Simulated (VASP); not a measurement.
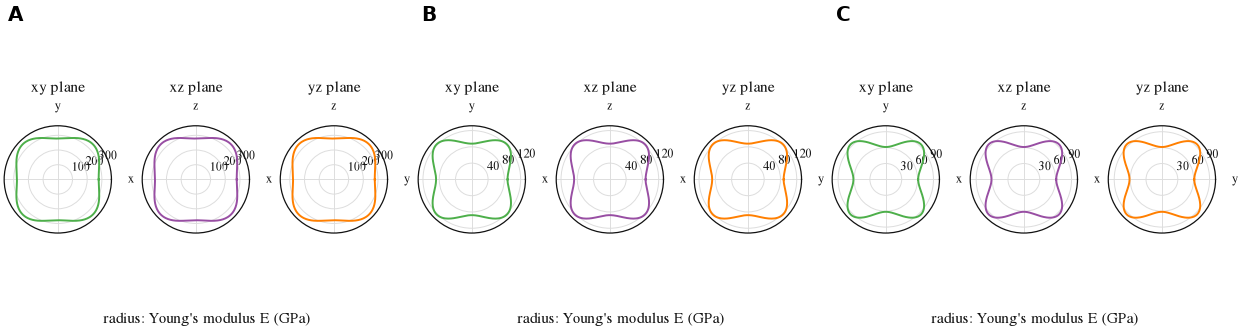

Each panel shows the Young's modulus as a function of direction in the xy, xz and yz planes for one of these solids: GaAs, F-43m (No. 216), 22.8 Å³/atom; InP, F-43m (No. 216), 25.7 Å³/atom; MgO, Fm-3m (No. 225), 9.2 Å³/atom.

Computed with VASP 6.6.1: plane-wave DFT, no spin polarisation; elastic constants in Voigt order on the axes of the given cell. Level: r2SCAN.

Q: Match the panels to the solids.

A: A is MgO (E along x, y, z: 278, 278, 278 GPa); B is GaAs (E along x, y, z: 87.8, 87.8, 87.8 GPa); C is InP (E along x, y, z: 61.1, 61.1, 61.1 GPa).

Run times: 3 timed runs behind this (r2SCAN elastic-constant; inputs of 2 atoms) took 25 to 69 min of wall time each, on one MPI rank of various Intel Xeon processors. The hosts were shared with other jobs, which can slow a run.
